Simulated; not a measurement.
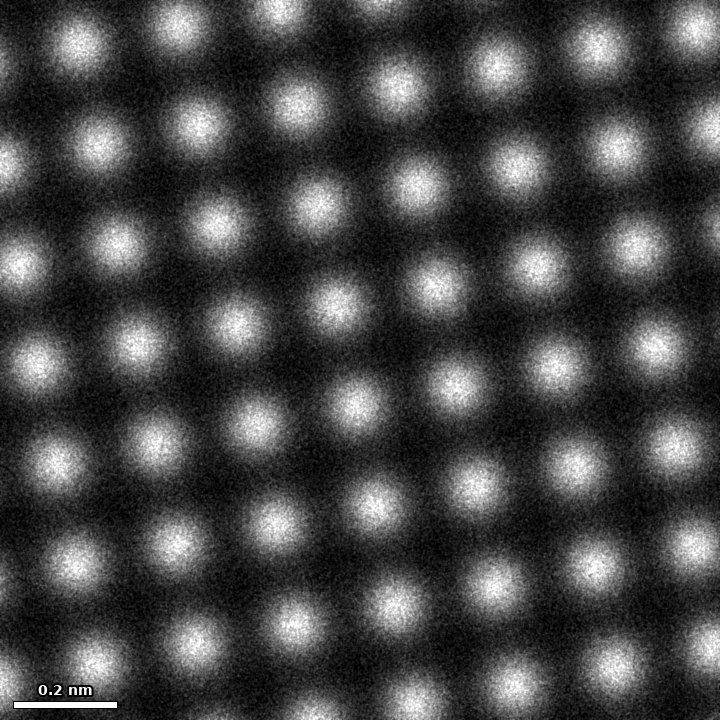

iDPC-like image of a crystal. Simulated as the projected potential of neutral atoms (B = 0.3 Å²) blurred by a 0.73 Å probe, the thin-sample limit of integrated differential phase contrast. Shot noise was added.

Question: What two-dimensional lattice does the image show, and how large is its cell?

Answer: The pattern repeats on a square net with a repeat of 2.0 Å.

Question: What is the plane group of the image?

Answer: p4mm: fourfold points with mirror lines through them along the axes and the diagonals.

Question: How many columns does the smallest repeating cell hold, and how many levels of brightness?

Answer: 1 column in the primitive cell of 3.9 Å², all of one brightness.

The crystal is Co (Im-3m, No. 229) seen along [001]. Structure used: coordinates from a relaxation with the program, DFT r2SCAN, scalar-relativistic, plane waves, PAW.

Time and hardware: the r2SCAN cell relaxation behind this took 71 s of wall time on one thread (processor not recorded). The program was a development build.
